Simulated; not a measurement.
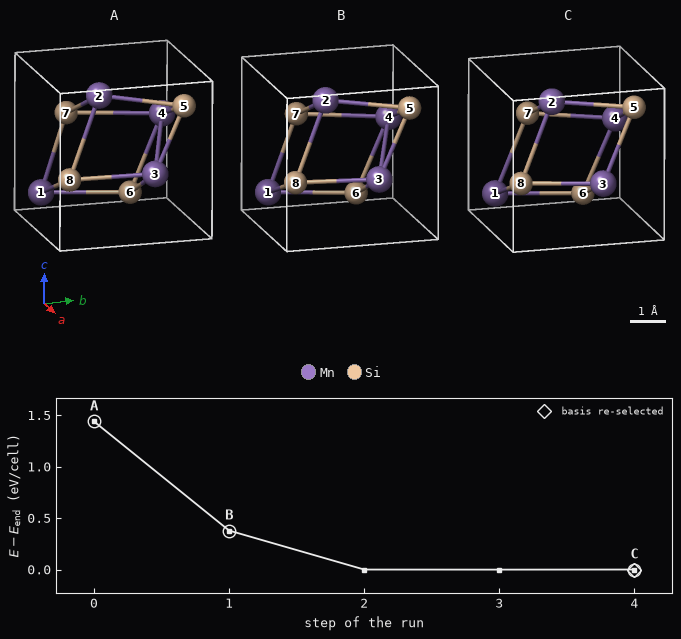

Frames of a relaxation of solid MnSi (set up in P1) (coarse preliminary run), marked on the history of the run. A ball-and-stick model of the cell of the calculation, reduced to other axes, seen slightly off an axis. Lengths and directions refer to the drawn axes.

Theory: DFT PBE, scalar-relativistic, plane waves, PAW. Settings: plane-wave cutoff 420 eV; k-point mesh 6 × 6 × 6; occupations gaussian; smearing width 0.2 eV; collinear spin; cell and atoms relaxed; force threshold 0.025 eV/Å; at most 60 steps.

What happens along the run?

The atom that moves furthest relative to the cell is Mn3 (0.28 Å along [3 −3 −2]). By element the largest moves are Mn 0.28 Å, Si 0.25 Å. The drawn cell changes as follows: a 4.503 → 4.517 Å (+0.3 %), b 4.534 → 4.517 Å (−0.4 %), c 4.702 → 4.517 Å (−3.9 %), α 89.9° → 90.0°, β 89.3° → 90.0°, γ 89.4° → 90.0°; the volume changes by −4.0 %. Some distances before and after: Si6–Si7 3.122 → 2.792 Å, Mn3–Si5 2.840 → 2.525 Å, Mn3–Si6 2.678 → 2.373 Å, Mn3–Mn4 2.476 → 2.770 Å. The space group (tolerance 0.01 Å) goes from P1 (No. 1) to P2_13 (No. 198). After 3 accepted moves (4 points after the start) the energy has fallen by 1.440 eV per cell of the calculation. The largest force component goes from 2.9 to 0.0067 eV/Å. The pressure goes from −0.97 to −0.05 GPa. At 1 point the geometry stayed and the basis and grid were re-selected for the new cell (energy shift of 0.9 meV per cell of the calculation at most each time). Cost: 6.5 min on 1 thread of Intel(R) Xeon(R) 6975P-C (Granite Rapids), on a shared host, peak memory 1 GiB. Energy changes below include the shifts from bases selected anew. From step 0 to 1: Mn3 moves most (0.14 Å), volume −3.4 %, energy −1.061 eV per cell of the calculation. From step 1 to 4: Mn and Si atoms move most (0.14 Å), volume −0.6 %, energy −0.379 eV per cell of the calculation.
